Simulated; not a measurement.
**Energy of SiO2 along a shift of atoms along one path**

System: SiO2 (6 atoms in the cell).
Method: DFT PBE, scalar-relativistic, plane waves, PAW, no spin polarisation.

The 8 runs differ only in the geometry, by a shift of atoms along one path in a fixed cell. The shift s is measured from run 5: O3 moves along the Cartesian direction (−0.71, −0.71, 0.00). The structure derives from a Materials Project entry.

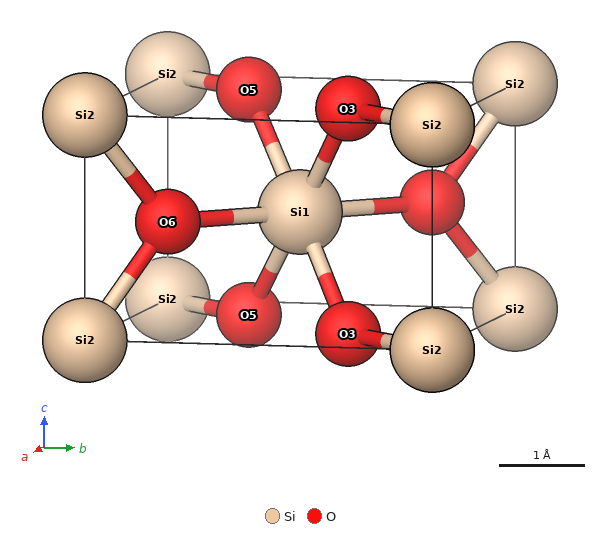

Figure 1. The structure of run 5 (ball-and-stick view of the cell of the calculation, seen slightly off an axis; atoms are numbered from 1 in the order of the input).

**Input of run 5**
```yaml
crystal:
  lattice:
    - [4.2361165246, 0.0, 0.0]
    - [0.0, 4.2361165246, 0.0]
    - [0.0, 0.0, 2.6904781099]
  atoms:
    - { symbol: Si, position: [0.5, 0.5, 0.5] }
    - { symbol: Si, position: [0.0, 0.0, 0.0] }
    - { symbol: O, position: [0.681881429, 0.681881429, 0.0] }
    - { symbol: O, position: [0.1930152168, 0.8069847832, 0.5] }
    - { symbol: O, position: [0.3069847832, 0.3069847832, 0.0] }
    - { symbol: O, position: [0.8069847832, 0.1930152168, 0.5] }
basis:
  ecutwfc: 420
kpoints:
  mp_grid: { grid: [6, 6, 8] }
hamiltonian:
  xc: pbe
scf:
  occupations: { method: gaussian, width: 0.05 }
output:
  forces: true
  stress: true
  eigenvalues: true
```

Command:
```bash
dft run input.yaml --threads 1 --pin off --max-ram 2560MiB --backend cpu --events-out ev --progress --plain --runs-dir out
```

Run 2 differs from it as follows:
```diff
-    - { symbol: O, position: [0.681881429, 0.681881429, 0.0] }
+    - { symbol: O, position: [0.7152661, 0.7152661, 0.0] }
```

**Results, with one run withheld**

```csv
run,shift s of O3 (Å),"free energy per atom, from the lowest run given (meV)",pressure (GPa),gap on the mesh (eV),force along the path (eV/Å)
1,−0.2667,101.75,1.21,4.41,6.586
2,−0.2000,?,?,?,?
3,−0.1334,8.37,−0.94,4.89,2.014
4,−0.0334,0.00,0.92,5.09,−0.994
5,0.0000,8.32,2.11,5.12,−1.998
6,0.0666,41.85,5.31,5.11,−4.059
7,0.1000,67.43,7.31,5.08,−5.136
8,0.1333,98.99,9.54,5.03,−6.246
```

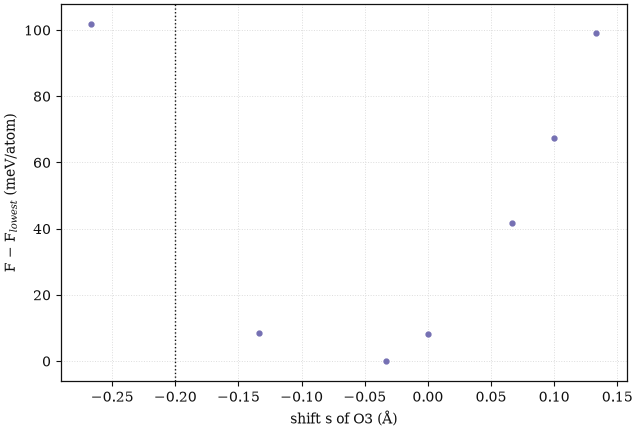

Figure 2. Free energy per atom of the runs given; the dotted line marks run 2.

What should run 2 give?

A cubic polynomial in the coordinate, fitted to the 7 runs given, misses them by at most 0.33 meV per atom. With x = s + 0.0191, it reads F = 2.6061 + 242.27 x + 2566.6 x² − 114.66 x³ (meV per atom). At run 2 it gives 43.45 meV per atom, and the run itself gives 42.41. The slope of the fit gives a force −dF/ds of 4.185 eV/Å along the path (summed over the atoms that move), and the printed forces give 4.154 eV/Å. The fit has its minimum at s = −0.0661 Å. So low a polynomial doesn't follow these energies more closely. The gap on the mesh lies between 4.41 eV (run 1) and 5.12 eV (run 5); run 2 has 4.68 eV. These are gaps of this functional on this mesh, which can miss the band edges; they aren't the measured gap.

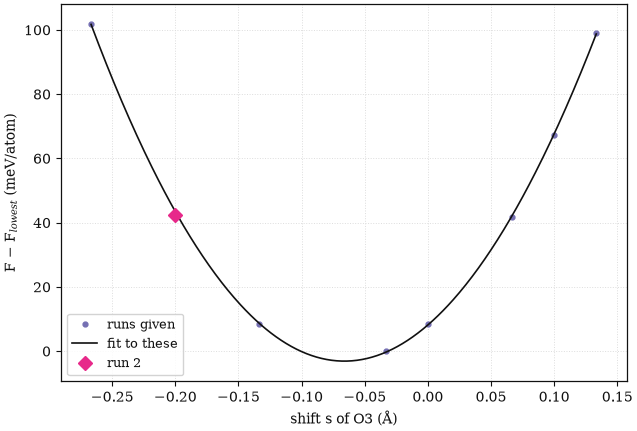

Figure 3. The fit and the withheld run.

**Output, shortened to warnings, some set-up lines, iterations and results (run 2)**
```
Basis set: ecut = 420 eV, 961 PW (Γ), exchange–correlation on 60×60×36 points (8 copies of the dense FFT grid, shifted against one another)
Symmetry: 4 space group operations
k-points: 65 of 288 (time reversal used)
Initial density: superposition of atomic densities (neutral atoms: chi_scale 0, normalization atom), corrected by the library's trained network
[...]
SCF iter   1: F=—  HF=-3546.746788 eV  |F-HF|=—  |Δ(HF+E_count)|=         —  Δρ=2.79e-3  dr2=1.28e-3  ethr=1.77e-3  ⟨swp⟩=6.1  Hψ=7835  notcnv=0  defer=3
SCF iter   2: F=—  HF=-3546.747754 eV  |F-HF|=—  |Δ(HF+E_count)|=   9.66e-4  Δρ=1.48e-3  dr2=3.44e-4  ethr=3.99e-6  ⟨swp⟩=2.0  Hψ=2944  notcnv=0  defer=10
SCF iter   3: F=—  HF=-3546.747867 eV  |F-HF|=—  |Δ(HF+E_count)|=   1.13e-4  Δρ=6.48e-4  dr2=6.37e-5  ethr=1.08e-6  ⟨swp⟩=2.0  Hψ=2158  notcnv=0
SCF iter   4: F=—  HF=-3546.747948 eV  |F-HF|=—  |Δ(HF+E_count)|=   8.17e-5  Δρ=1.40e-4  dr2=7.07e-6  ethr=1.99e-7  ⟨swp⟩=2.0  Hψ=2261  notcnv=0
SCF iter   5: F=—  HF=-3546.747947 eV  |F-HF|=—  |Δ(HF+E_count)|=   1.56e-6  Δρ=5.68e-5  dr2=8.59e-7  ethr=2.21e-8  ⟨swp⟩=2.0  Hψ=2053  notcnv=0
SCF iter   6: F=-3546.747947 eV  HF=-3546.747947 eV  |F-HF|=2.12e-9  |Δ(HF+E_count)|=   1.65e-7  Δρ=1.63e-5  dr2=6.84e-8  ethr=3.13e-10  ⟨swp⟩=5.7  Hψ=6764  notcnv=0
SCF 1 converged in 6 iterations: F = -3546.747947 eV  dr2 = 6.84e-8
SCF converged after 6 iterations
Free energy (F): -3546.747947 eV
Harris-Foulkes:  -3546.747947 eV  (|F-HF|=2.12e-9)
Internal energy: -3546.747947 eV  (E = F + TS)
E sigma→0 (E₀):  -3546.747947 eV
Fermi energy:    12.438913 eV
--- Per-component energies (eV) ---
  E_band       = 53.724021
  E_kinetic    = 810.060853
  E_local      = -1241.335832  (includes V_loc(G=0)·N_el)
  E_nonlocal   = 235.628231
  E_hartree    = 439.711835
  E_xc         = -410.843313
  E_vxc        = -478.167792  (∫ρ·V_xc dr)
  E_paw        = -1661.133951  (= ΣΔE_a)
  E_vpaw       = -151.898673  (= ΣTr[D̂ρ^β])
  E_aug_tail   = 0.010253  (compensation charges beyond the density's cutoff)
  E_ewald      = -1718.846023
  E_smearing   = -0.000000  (= −TS)
  E_closure    = 0.000000  (closes the sum)
  Σ components = -3546.747947   (vs F -3546.747947, Δ=0.00e0)
--- Forces (eV/Å), atoms counted from 1 ---
  atom   1  Si     0.86389582     0.86389582    -0.00000000
  atom   2  Si     0.39830996     0.39830996    -0.00000000
  atom   3  O     -2.93700400    -2.93700400     0.00000000
  atom   4  O      0.92111312    -0.01572632    -0.00000000
  atom   5  O      0.76944995     0.76944995    -0.00000000
  atom   6  O     -0.01572632     0.92111312     0.00000000
  max |Σ_I F_I| component: 3.85e-5 eV/Å
--- Stress (GPa, compression-positive) ---
       -2.085388       0.746112       0.000000
        0.746112      -2.085388       0.000000
        0.000000       0.000000       2.407551
  P = ⅓ Tr σ = -0.5877 GPa (-5.877 kbar)
```

Timing: 8 timed runs behind this (PBE single point; inputs of 6 atoms) took 17 to 25 s of wall time each (median 19 s), on one thread of AMD EPYC 7571. The hosts were shared with other jobs. The program was a development build.
